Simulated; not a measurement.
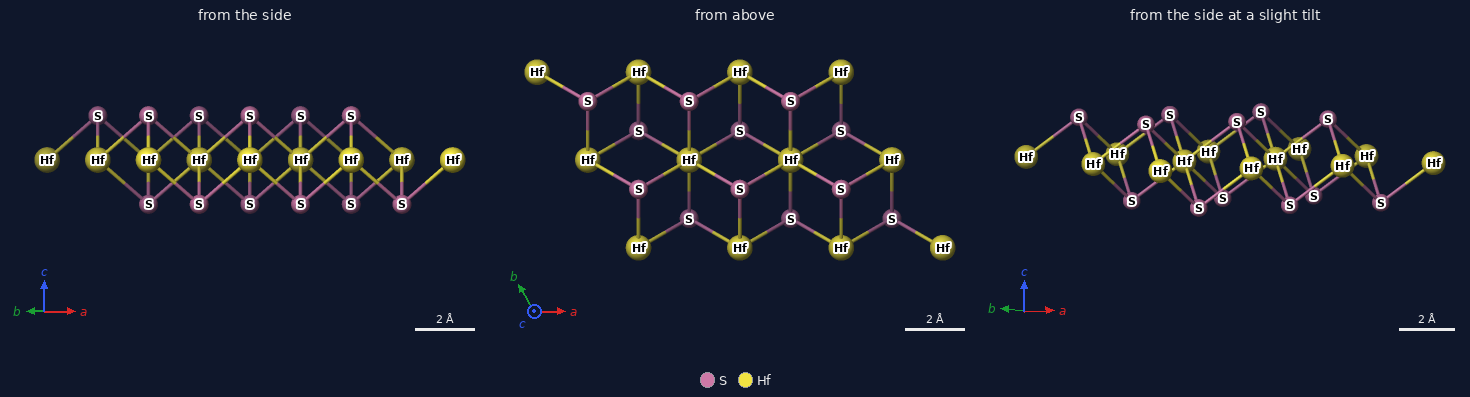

A ball-and-stick picture of a periodic sheet, seen from the side, from above and from the side at a slight tilt. The surface normal points up in side views; the vacuum is left out. 3×2 cells are drawn in the plane, with atoms at the edges repeated.

The cell holds 1 Hf, 2 S.

Question: With which atoms do the two faces end?

Answer: The top face ends in S, the bottom face in S. The two faces are alike.

Question: What is the slab's thickness, atom centre to atom centre?

Answer: About 3.0 Å from the lowest to the highest atom.

Question: State the number of planes and their content from above.

Answer: Three planes: S / Hf / S.

Question: Describe the bonding.

Answer: Each S has three Hf in a trigonal pyramidal arrangement at about 2.5 Å. Around each Hf lie six S in an octahedral arrangement at about 2.5 Å. Some metal-metal contacts may not be counted. The contacts within bonding distance build HfS2 layers parallel to the surface.

The initial geometry was a structure based on an entry of the Materials Project, from which a slab or single sheet was cut. The cell was then strained or its atoms displaced on purpose. The atoms were relaxed in a fixed cell with DFT PBE+D3(BJ), scalar-relativistic, plane waves, PAW.

The PBE+D3(BJ) relaxation behind this (3 atoms in its input) took 26 s of wall time on one thread (processor not recorded). Command: `dft run input.yaml --threads 1 --pin off --max-ram 3072MiB --backend cpu --events-out ev --progress --plain --runs-dir out`. The program was a development build.
